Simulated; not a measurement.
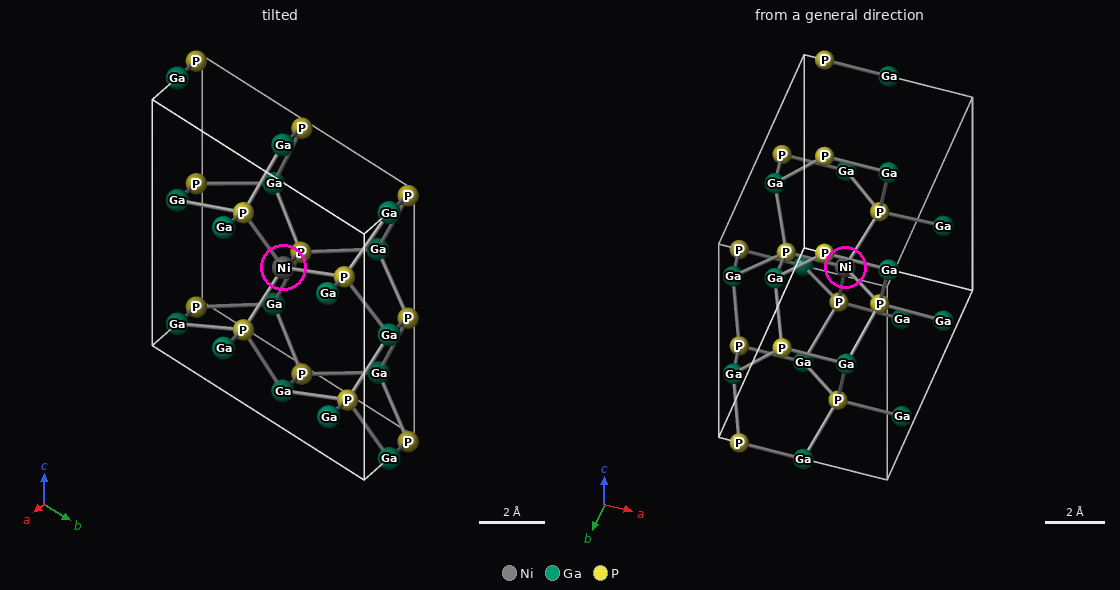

We look at a ball-and-stick model of the crystal slightly off an axis and from a general direction. The supercell is drawn as a box. The host is GaP, in a cell of 16 sites, and the cell is neutral. A ring marks the defect's site.

> What kind of defect was put in?

Nickel on a gallium site (a substitutional impurity). It is bonded to four P in a tetrahedral arrangement at about 2.2 Å.

The numbers come from DFT PBE, scalar-relativistic, plane waves, PAW, using a basis cut at 420 eV, k-grid 1×1×1, Gaussian smearing of 0.01 eV, collinear spins.

> Does the defect leave unpaired spin?

Yes, 3.0 μB in the cell.

The atoms were relaxed in the host's cell with DFT PBE, scalar-relativistic, plane waves, PAW.

The PBE relaxation behind this (16 atoms in its input) needed 4.2 s of wall time on 4 threads of Arm Neoverse V1, with a peak memory of 0.58 GiB. The machine was shared, and the program was a development build.
